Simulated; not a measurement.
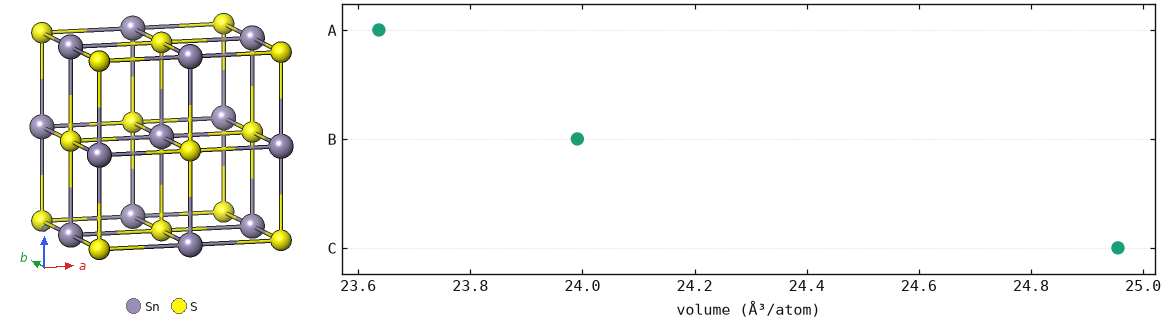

The figure shows the volume by functional for SnS, space group Fm-3m (No. 225). The labels are replaced by letters. In alphabetical order the cases are: PBE; PBE+D3(BJ); PBEsol. The conventional cell is drawn beside the plot.

Cell as given: a = 4.101 Å, b = 4.101 Å, c = 4.101 Å, α = 60.00°, β = 60.00°, γ = 60.00°; 2 atoms.

How it was computed, with an electronic-structure code: volume and cell lengths of one structure relaxed by several density functionals; plane waves with PAW datasets, Γ-centred k mesh. All runs: no spin polarisation.

- occupations: Gaussian
- smearing width: 0.02 eV

The space group named is that of the starting cell.

Which letter stands for which functional?

A: PBEsol (23.6 Å³/atom); B: PBE+D3(BJ) (24.0 Å³/atom); C: PBE (25.0 Å³/atom).

Limits of the calculation: a crossing between the sampled k points may be missed.

Wall time of the runs with 2 atoms in the input, where recorded: PBE+D3(BJ) cell relaxation, 5.7 s; PBEsol cell relaxation, 5.9 s; PBE cell relaxation, 6.7 s. They ran on one thread of Arm Neoverse V1. Each time covers all that its run computed. The hosts were shared, and the program was a development build.
